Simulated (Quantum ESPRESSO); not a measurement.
**EuSe: 7 runs along one coordinate**

System: EuSe (Pm-3m, 2 atoms in the cell).
Method: Kohn-Sham DFT of a periodic cell, PBE, SSSP 1.3 efficiency PBE, spin-polarised (Quantum ESPRESSO 7.5).

The 7 runs differ only in the geometry, by an even scaling of the cell at fixed fractional positions. The structure derives from a Materials Project entry.

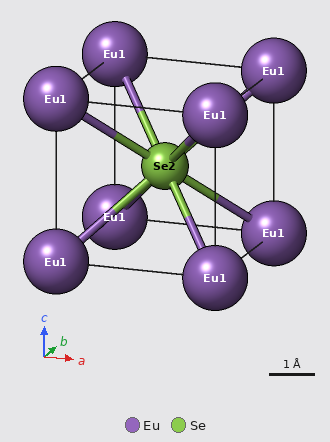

Figure 1. The structure of run 4 (ball-and-stick view of the cell of the calculation, seen at an oblique angle; atoms are numbered from 1 in the order of the input).

### Input of run 4
```
&CONTROL
  calculation = 'scf'
  prefix = 'pwscf'
  outdir = './tmp'
  pseudo_dir = './pseudo'
  tprnfor = .true.
  tstress = .true.
  disk_io = 'nowf'
/
&SYSTEM
  ibrav = 0
  nat = 2
  ntyp = 2
  ecutwfc = 55
  ecutrho = 440
  nbnd = 21
  occupations = 'smearing'
  smearing = 'fd'
  degauss = 0.00367493
  nspin = 2
  starting_magnetization(1) = 0.4118
  starting_magnetization(2) = 0
/
&ELECTRONS
  conv_thr = 4d-10
  electron_maxstep = 120
  mixing_beta = 0.3
/
ATOMIC_SPECIES
Eu   151.9640 Eu.paw.z_17.atompaw.wentzcovitch.v1.2.upf
Se    78.9710 Se_pbe_v1.uspp.F.UPF
CELL_PARAMETERS angstrom
   3.7760220000    0.0000000000    0.0000000000
   0.0000000000    3.7760220000    0.0000000000
   0.0000000000    0.0000000000    3.7760220000
ATOMIC_POSITIONS crystal
Eu     0.0000000000    0.0000000000    0.0000000000
Se     0.5000000000    0.5000000000    0.5000000000
K_POINTS automatic
7 7 7 0 0 0
```

Command:
```bash
OMP_NUM_THREADS=1 pw.x -in pw.in > pw.out
```

Run 6 differs from it as follows:
```diff
-   3.7760220000    0.0000000000    0.0000000000
-   0.0000000000    3.7760220000    0.0000000000
-   0.0000000000    0.0000000000    3.7760220000
+   3.8257121983    0.0000000000    0.0000000000
+   0.0000000000    3.8257121983    0.0000000000
+   0.0000000000    0.0000000000    3.8257121983
```

### Results, with one run withheld

| run | volume per atom (Å³) | free energy per atom, from the lowest run given (meV) | pressure (GPa) |
| --- | --- | --- | --- |
| 1 | 25.305 | 1.00 | 0.85 |
| 2 | 25.843 | 0.00 | −0.24 |
| 3 | 26.382 | 2.42 | −1.25 |
| 4 | 26.920 | 7.90 | −2.10 |
| 5 | 27.458 | 16.09 | −2.84 |
| 6 | 27.997 | ? | ? |
| 7 | 28.535 | 39.45 | −4.09 |

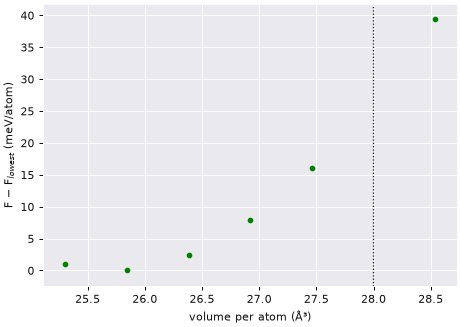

Figure 2. Free energy per atom of the runs given; the dotted line marks run 6.

Estimate the energy of run 6 from the others.

A cubic polynomial in V^(−2/3) (the Birch–Murnaghan form), fitted to the 6 runs given, misses them by at most 0.01 meV per atom. With x = V^(−2/3) − 0.11193 Å⁻², it reads F = 5.361 − 3840 x + 6.7076e+05 x² + 1.8603e+06 x³ (meV per atom). At run 6 it gives 26.71 meV per atom, and the run itself gives 26.69. The slope of the fit gives a pressure −dF/dV of −3.49 GPa there, and the run prints −3.51 GPa. The fit has its minimum at 25.723 Å³ per atom, where V d²F/dV² gives 50.1 GPa: the bulk modulus at this level, since symmetry fixes the shape and the positions.

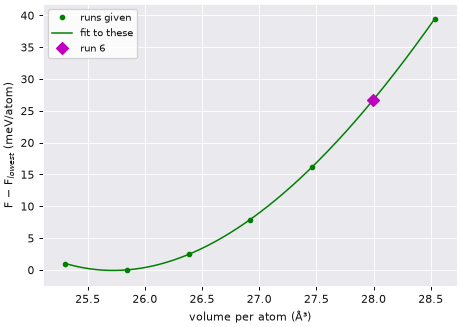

Figure 3. The fit and the withheld run.

### Some lines of the output (run 6)
```
[...]
     total energy              =    -686.39478539 Ry
     total energy              =    -686.39480595 Ry
     total energy              =    -686.39480823 Ry
     total energy              =    -686.39473091 Ry
     total energy              =    -686.39476327 Ry
     total energy              =    -686.39476290 Ry
     total energy              =    -686.39476304 Ry
     total energy              =    -686.39476307 Ry
     total energy              =    -686.39476313 Ry
     the Fermi energy is    10.4008 ev
!    total energy              =    -686.39476313 Ry
     The total energy is F=E-TS. E is the sum of the following terms:
     Computing stress (Cartesian axis) and pressure
          total   stress  (Ry/bohr**3)                   (kbar)     P=      -35.14
```

Time and hardware: 7 timed runs behind this (PBE single point; inputs of 2 atoms) took 1.8 to 2.5 min of wall time each (median 2.4 min), on one thread of Arm Neoverse V2. The hosts were shared, so the times are rough.
